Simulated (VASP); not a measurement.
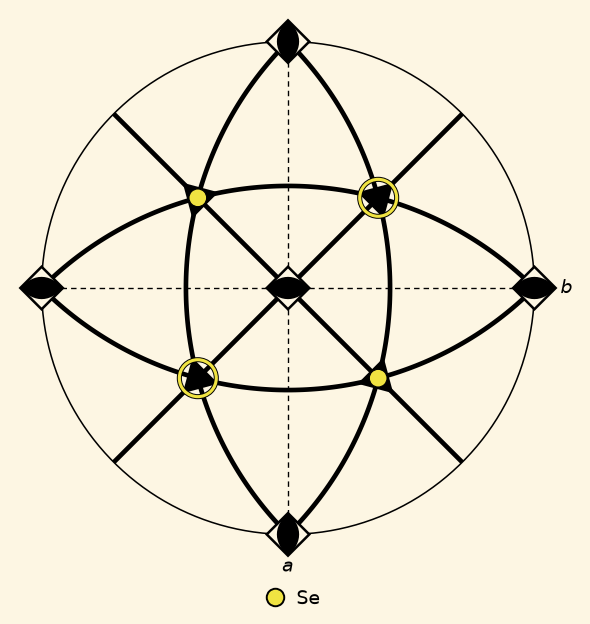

For MgSe, the end point of a relaxation with VASP Kohn-Sham DFT of a periodic cell, r2SCAN with rVV10, VASP PAW PBE potentials, recommended in VASP 6.6.1: directions from one magnesium atom at (1/2, 0, 1/2) to its bonded neighbours, in stereographic projection down c (filled: above the plane of the page or in it, open: below). The drawing is computed from the coordinates (standard cell, symmetry found to 0.002 Å).

Neighbours are counted up to 3.18 Å for Se. The symmetry elements of the site are drawn in: heavy lines are mirror planes (a heavy rim: a mirror in the plane of the page); lens, triangle, square and hexagon are 2-, 3-, 4- and 6-fold axes, a lens in an open square is −4, a triangle in an open hexagon −6; thin dashed diameters join the ends of axes that lie in the page; a small open circle marks inversion.

```yaml
crystal:
  lattice:
    - [5.92226, 0.00000, 0.00000]
    - [0.00000, 5.92226, 0.00000]
    - [0.00000, 0.00000, 5.92226]
  atoms:
    - { symbol: Se, position: [0.75000, 0.25000, 0.75000] }
    - { symbol: Mg, position: [0.50000, 0.00000, 0.50000] }
    - { symbol: Se, position: [0.75000, 0.75000, 0.25000] }
    - { symbol: Mg, position: [0.50000, 0.50000, 0.00000] }
    - { symbol: Se, position: [0.25000, 0.25000, 0.25000] }
    - { symbol: Mg, position: [0.00000, 0.00000, 0.00000] }
    - { symbol: Se, position: [0.25000, 0.75000, 0.75000] }
    - { symbol: Mg, position: [0.00000, 0.50000, 0.50000] }
```

**How many neighbours are there, and at what angles?**

4: 4 Se at 2.56 Å. Angles between bonds: 109° (6×).

**What is the site's symmetry in the crystal?**

Point group -43m (Td), order 24: three −4 axes, four threefold axes, six mirror planes. In No. 216, F-43m this is Wyckoff position 4a.

Run time: the VASP run behind this (2 atoms in its input) took 3.3 min on one MPI rank of Intel Xeon 6975P-C (Granite Rapids). Launch command: `mpirun -np 1 vasp_std > vasp.out`. The host was shared, so the time is rough.
